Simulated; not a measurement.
```yaml
crystal:
  lattice:
    - [3.14585, 0.00000, 0.00000]
    - [-1.57292, 2.72438, 0.00000]
    - [0.00000, 0.00000, 3.48637]
  atoms:
    - { symbol: Hf, position: [0.00000, 0.00000, 0.00000] }
    - { symbol: B, position: [0.33333, 0.66667, 0.50000] }
    - { symbol: B, position: [0.66667, 0.33333, 0.50000] }
```

Space group P6/mmm.

All numbers below come from DFT PBE, scalar-relativistic, plane waves, PAW.

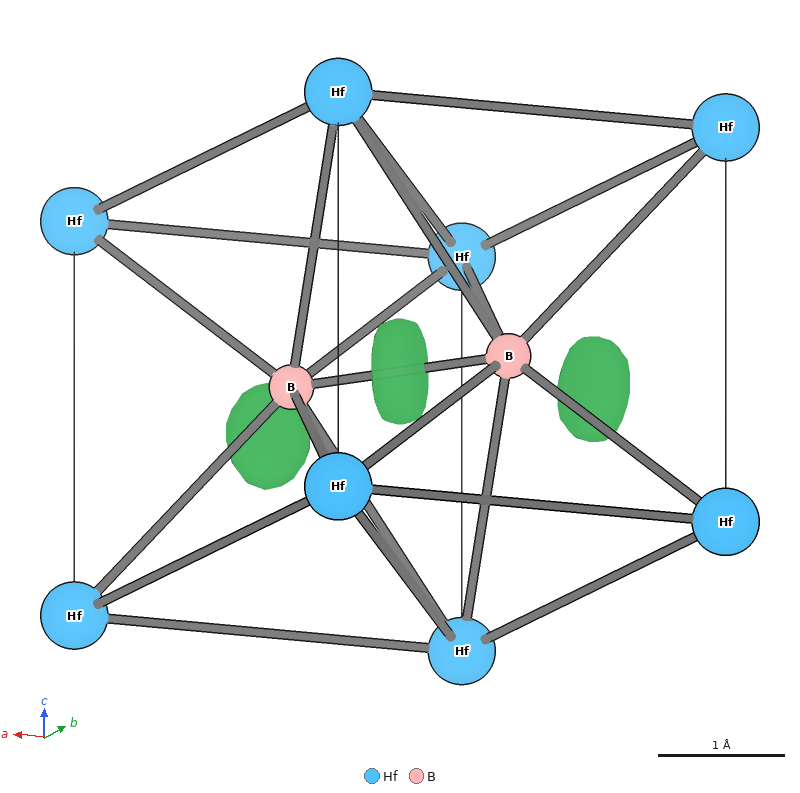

HfB2. Isosurface of the electron localisation function at 0.8 (green), seen at an oblique angle. Core shells and regions of very low density are left out. Sticks mark near contacts.

Core electrons are frozen (PAW), and the valence fields are smoothed inside the atomic spheres.

Question: Describe the localisation domains.

Answer: The surface consists of three regions between bonded B–B atoms, counted in one cell of 3 atoms. Regions shared between cells count once.

Values along some short contacts:
B–B (1.82 Å): the ELF peaks at about 0.85 between the atoms. Hf–B (2.52 Å): the ELF peaks at about 0.60 in the valence shell of B, 0.8 Å from its nucleus, and is about 0.15 at the midpoint.

Question: Metal or insulator at this level of theory?

Answer: It is gapless in this calculation (a metal or semimetal).

A run of the PBE cell relaxation behind this (3 atoms in its input) took 22 s (wall time) on one thread of AMD EPYC 7R43 (Zen 3). Launch command: `dft run input.yaml --threads 1 --pin off --max-ram 2560MiB --backend cpu --events-out ev --progress --plain --runs-dir out`. The host was shared, and the program was a development build.
